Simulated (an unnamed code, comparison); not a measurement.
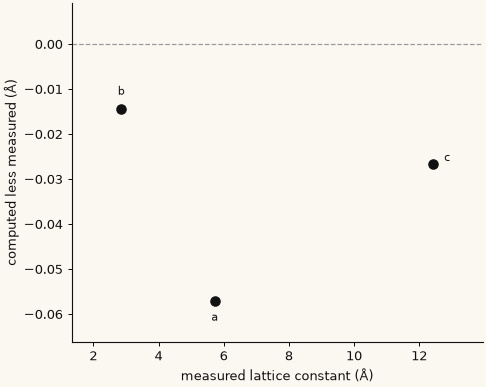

Calculation (unnamed code): density functional and related methods for the ideal system with static nuclei, beside a published experiment.

- measurement temperature: 300 K
- method: r2SCAN
- wave cutoff: 500 eV
- k mesh: 6x12x4

Figure. Comparison of calculated and measured values of the lattice constant for LiCu₂O₂ (orthorhombic), space group Pnma (No. 62). The deviations are plotted against the measured values.

The measurement: synchrotron powder X-ray diffraction; powder.

The mean deviation, computed less measured, is −0.03 Å and the mean absolute deviation 0.03 Å; every computed value is too low. The largest miss is that of a: 5.67 computed against 5.73 Å measured. The values, computed (measured): a 5.67 (5.73); b 2.85 (2.86); c 12.39 (12.42).

Note: about the measurement of a: Room-temperature value; crystals contain about 3% Li2CuO2 impurity; anisotropic line broadening indicates in-plane atomic disorder; same quantity in the same Pnma setting; measured at 300 K, computed for static nuclei at zero temperature; about the measurement of b: Room-temperature value; crystals contain about 3% Li2CuO2 impurity; anisotropic line broadening indicates disorder along the chains; same quantity in the same Pnma setting; measured at 300 K, computed for static nuclei at zero temperature; about the measurement of c: Room-temperature value; crystals contain about 3% Li2CuO2 impurity; anisotropic line broadening indicates in-plane atomic disorder; same quantity in the same Pnma setting; measured at 300 K, computed for static nuclei at zero temperature.

Notes kept with the whole set of runs made for this paper; some concern runs or levels that aren't shown here:
- Runs in an order other than the parallel one start from the cell relaxed with parallel moments.
- Several PBE runs start on purpose from the saved state of the run before and warn of a different spin seed; their moments stay within 0.005 μB of the ground state's.
- Several r2SCAN runs start on purpose from the saved state of the run before and warn of a different spin seed; their moments stay within 0.005 μB of the ground state's.
- the start cell is a database cell that was itself relaxed by computation, not a measured one; it is no yardstick for the cells computed here.

Wall times with 20 atoms in the input, where recorded: PBE cell relaxation, 3.7 min on 8 threads of AMD EPYC 7R43 (Zen 3); r2SCAN cell relaxation, 4.3 min on 8 threads of Intel Xeon Platinum 8488C (Sapphire Rapids). Launch command: `dft run input.yaml --threads 8 --pin off --max-ram 22528MiB --backend cpu --events-out ev --progress --plain --runs-dir out`. This isn't a like-for-like benchmark. The hosts were shared with other jobs. The unnamed code was a development build.
